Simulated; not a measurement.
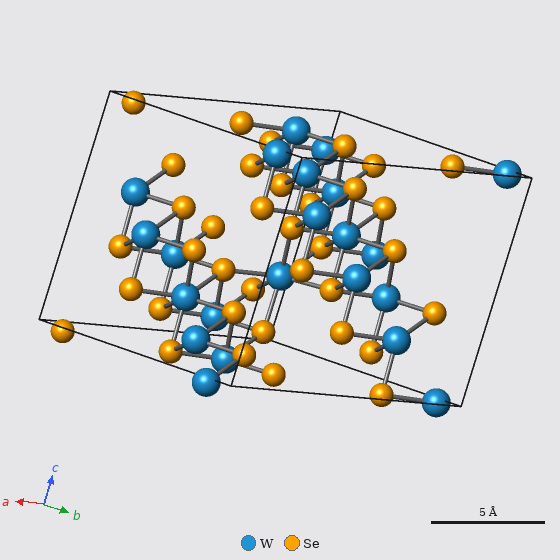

The structure above is drawn in ball-and-stick style and viewed from a general direction. The edges of the supercell are marked. The host is WSe₂, in a cell of 48 sites, and the cell is neutral.

**Spot the defect.**

An interstitial tungsten atom. It is bonded to six Se in a distorted trigonal prismatic arrangement at about 2.6 Å. Some metal-metal contacts may not be counted.

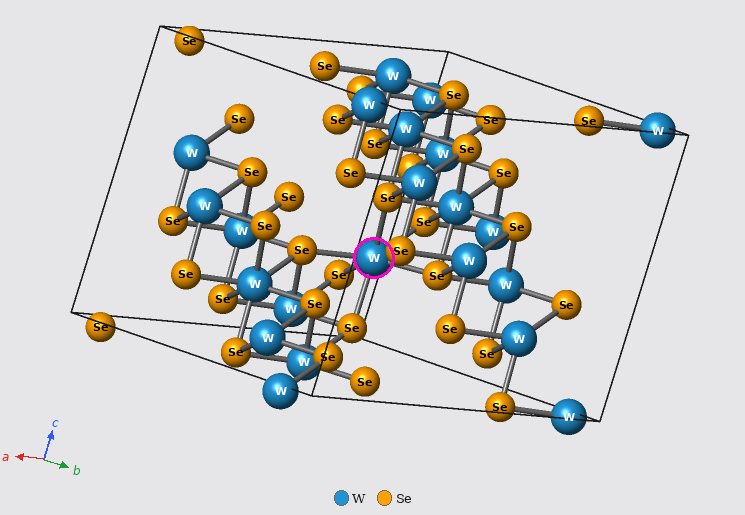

The same cell with a ring at the defect's site.

Provenance: a structure listed in the Materials Project, repeated into a supercell with a point defect put in. Earlier steps of the study, as a rule a relaxation of our own, may have changed the cell and positions, so they can lie some per cent off the listed ones. It was set up as input for a calculation with the program.

Cost: the PBE+D3(BJ) relaxation behind this (49 atoms in its input) was stopped at its time limit after 13 min of wall time on 4 threads of Arm Neoverse V2, with a peak memory of 7.4 GiB. The machine was shared, so the time is rough. The program was a development build.
